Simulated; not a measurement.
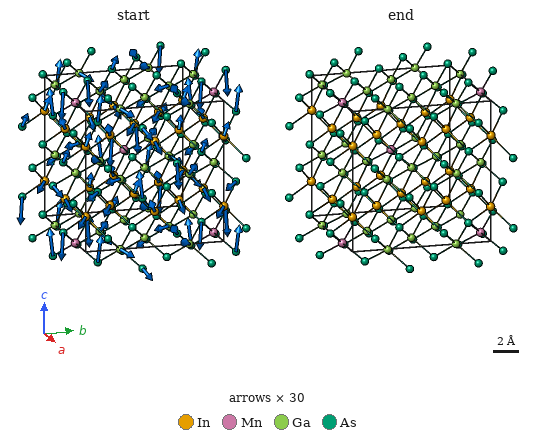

The structure of a defect cell of composition MnIn$_{8}$Ga$_{7}$As$_{16}$ before (left) and after (right) a relaxation, at one scale. The blue arrows give the displacements, magnified 30 times.

A ball-and-stick model of the conventional cell (2 times the calculation's cell), seen slightly off an axis. Lengths and directions refer to the drawn axes.

Case: Mn on a Ga site (b), charge +0, atoms relaxed at the host's cell.

All numbers below come from an electronic-structure code, DFT PBE, scalar-relativistic, plane waves, PAW.

Input
```yaml
crystal:
  lattice:
    - [0.0, -8.4181630986, 5.9997409569]
    - [-8.4181630986, 0.0, -5.9997409569]
    - [8.4181630986, 0.0, -5.9997409569]
  atoms:
    - { symbol: In, position: [0.5, 0.25, 0.75] }
    - { symbol: In, position: [0.0, 0.5, 0.0] }
    - { symbol: In, position: [0.5, 0.5, 0.5] }
    - { symbol: In, position: [0.5, 0.0, 0.0] }
    - { symbol: In, position: [0.0, 0.25, 0.25] }
    - { symbol: In, position: [0.0, 0.75, 0.75] }
    - { symbol: In, position: [0.5, 0.75, 0.25] }
    - { symbol: In, position: [0.0, 0.0, 0.5] }
    - { symbol: Mn, position: [0.25, 0.25, 0.0], spin: 4.0 }
    - { symbol: Ga, position: [0.75, 0.5, 0.25] }
    - { symbol: Ga, position: [0.25, 0.5, 0.75] }
    - { symbol: Ga, position: [0.25, 0.0, 0.25] }
    - { symbol: Ga, position: [0.75, 0.25, 0.5] }
    - { symbol: Ga, position: [0.75, 0.75, 0.0] }
    - { symbol: Ga, position: [0.25, 0.75, 0.5] }
    - { symbol: Ga, position: [0.75, 0.0, 0.75] }
    - { symbol: As, position: [0.5, 0.9903642792, 0.7403642792] }
    - { symbol: As, position: [0.0, 0.2403642792, 0.9903642792] }
    - { symbol: As, position: [0.5, 0.2403642792, 0.4903642792] }
    - { symbol: As, position: [0.5, 0.7403642792, 0.9903642792] }
    - { symbol: As, position: [0.0, 0.9903642792, 0.2403642792] }
    - { symbol: As, position: [0.0, 0.4903642792, 0.7403642792] }
    - { symbol: As, position: [0.5, 0.4903642792, 0.2403642792] }
    - { symbol: As, position: [0.0, 0.7403642792, 0.4903642792] }
    - { symbol: As, position: [0.25, 0.2596357208, 0.7596357208] }
    - { symbol: As, position: [0.75, 0.5096357208, 0.0096357208] }
    - { symbol: As, position: [0.25, 0.5096357208, 0.5096357208] }
    - { symbol: As, position: [0.25, 0.0096357208, 0.0096357208] }
    - { symbol: As, position: [0.75, 0.2596357208, 0.2596357208] }
    - { symbol: As, position: [0.75, 0.7596357208, 0.7596357208] }
    - { symbol: As, position: [0.25, 0.7596357208, 0.2596357208] }
    - { symbol: As, position: [0.75, 0.0096357208, 0.5096357208] }
basis:
  ecutwfc: 420
  xc_grid: 2
kpoints:
  mp_grid: { grid: [3, 3, 3], shift: [0.0, 0.0, 0.0] }
hamiltonian:
  xc: pbe
scf:
  occupations: { method: gaussian, width: 0.1 }
output:
  forces: true
  stress: false
  eigenvalues: true
  populations: true
  write_density: true
  write_potential: true
  elf: true
  volumetric_format: npy
magnetization:
  spin_polarized: true
relax:
  adjacent_minimum: "off"
  f_tol: 0.025
  max_steps: 45
```

Run as
```bash
dft run input.yaml --threads 4 --pin off --max-ram 10240MiB --backend cpu --events-out ev --progress --plain --runs-dir out
```

What changed between the two?

Answer. After 2 geometry steps the energy has fallen by 50.3 meV per cell of the calculation. The largest force component goes from 0.26 to 0.022 eV/Å. The largest moves, 0.081 Å, are those of As18, As23, As25 and As28. As18 goes roughly along +c. Largest moves by element: As 0.081 Å, Ga 0.051 Å, In 0.044 Å. Mn stays in place. The cell stays as it was. Near-neighbour distances that change, for instance: Mn9–As18 2.519 → 2.485 Å, Ga10–As23 2.519 → 2.497 Å, In1–As17 2.653 → 2.661 Å, Ga10–As26 2.519 → 2.525 Å. Among the angles between lasting bonds that change: Mn9–As28–Ga12 113.3° → 117.4°, As18–Mn9–As23 113.3° → 116.7°, As17–Ga15–As24 113.3° → 111.3°.

Time and hardware: the PBE relaxation behind this (32 atoms in its input) took 7.9 min of wall time on 4 threads of Intel Xeon Platinum 8259CL (Skylake/Cascade Lake), with a peak memory of 5.5 GiB. The machine was shared with other jobs. The program was a development build.
